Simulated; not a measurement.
Ce

Input file:

```
crystal:
  lattice:
    - [3.5754892968, 0.0, 0.0]
    - [-1.7877446484, 3.096464562, 0.0]
    - [0.0, 0.0, 5.8383332079]
  atoms:
    - { symbol: Ce, position: [0.6666666667, 0.3333333333, 0.75], spin: 1.0 }
    - { symbol: Ce, position: [0.3333333333, 0.6666666667, 0.25], spin: 1.0 }
hamiltonian:
  xc: pbe
  pseudopotentials: { kind: paw }
magnetization:
  spin_polarized: true
kpoints:
  mp_grid: { grid: [8, 8, 5] }
scf:
  occupations: { method: fermi_dirac, width: 0.05 }
output:
  forces: true
  stress: true
  eigenvalues: true
  write_density: true
  write_potential: true
  elf: true
  volumetric_format: npy
```

Command:

```sh
dft run input.yaml --threads 2 --pin off --max-ram 5120MiB --backend cpu --events-out ev --progress --plain --runs-dir out
```

Below, planes, directions and counts refer to the conventional cell (a = 3.58 Å, b = 3.58 Å, c = 5.84 Å, α = 90.00°, β = 90.00°, γ = 120.00°).

Space group P6₃/mmc; computed pressure about −4 GPa in this cell; the SCF solution may not be the lowest one; no Hubbard U on the f states and no spin–orbit coupling; spin-polarised.

All numbers below come from Kohn-Sham DFT of a periodic cell, PBE, built-in PAW.

The density is the valence pseudo-density of a PAW calculation; it isn't the true density close to the nuclei.

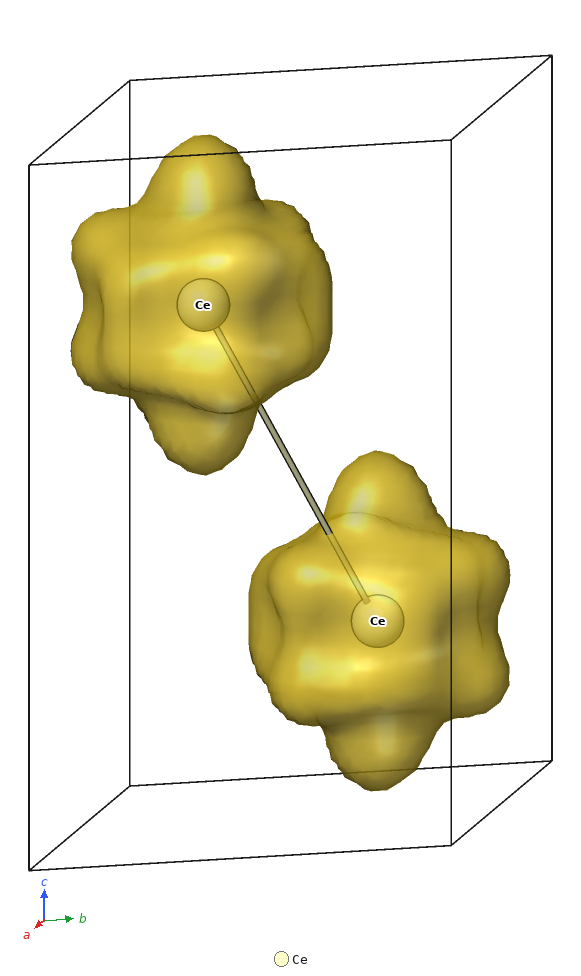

Figure 1. Isosurface of the spin density (up minus down) at +0.015 e/Å³ (yellow), seen slightly off an axis. Sticks mark near contacts.

Question: Which atoms carry the moments, and with what signs?

Answer: The largest spin moments sit on Ce: +0.5 μB (×2) in one cell of 2 atoms: parallel main moments (a ferromagnetic arrangement) in this solution. The cell of the calculation (2 atoms) carries 1.2 μB of net spin moment.

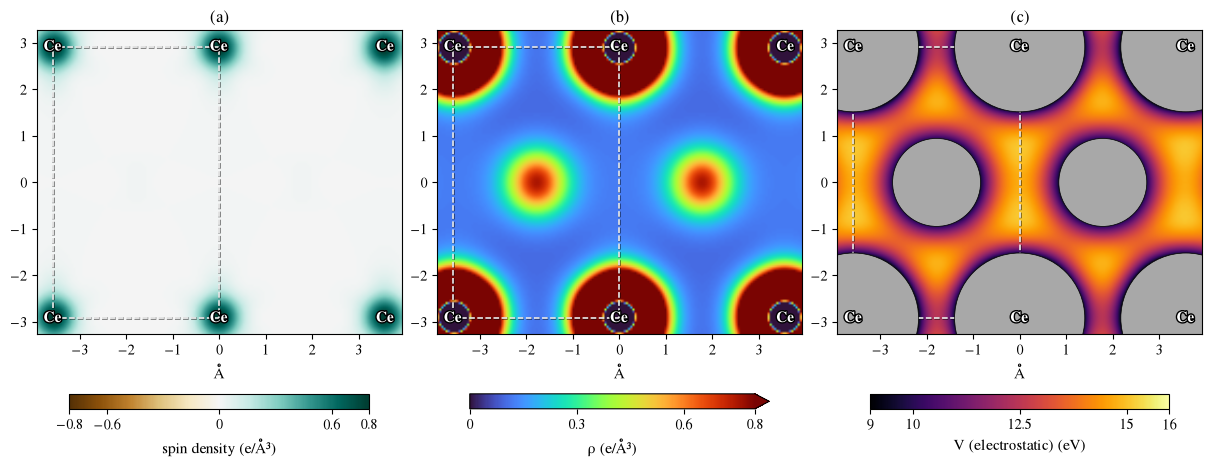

Figure 2. (a) magnetisation density (up minus down); (b) valence pseudo-density; (c) electrostatic potential (local pseudopotential plus Hartree) felt by an electron on the (100) plane of the conventional cell. Grey discs cover the atomic cores in the potential map.

Question: What do the fields say about this system?

Answer: The plane passes through Ce nuclei. Ce–Ce (3.58 Å): the density is about 0.11 e/Å³ at the midpoint. Between the atoms the lowest density in this plane is 0.1 e/Å³.

The PBE single point behind this (2 atoms in its input) needed 11 s of wall time on 2 threads of Intel Xeon at 2.7 GHz, with a peak memory of 0.47 GiB. The host was shared with other jobs. The program was a development build.
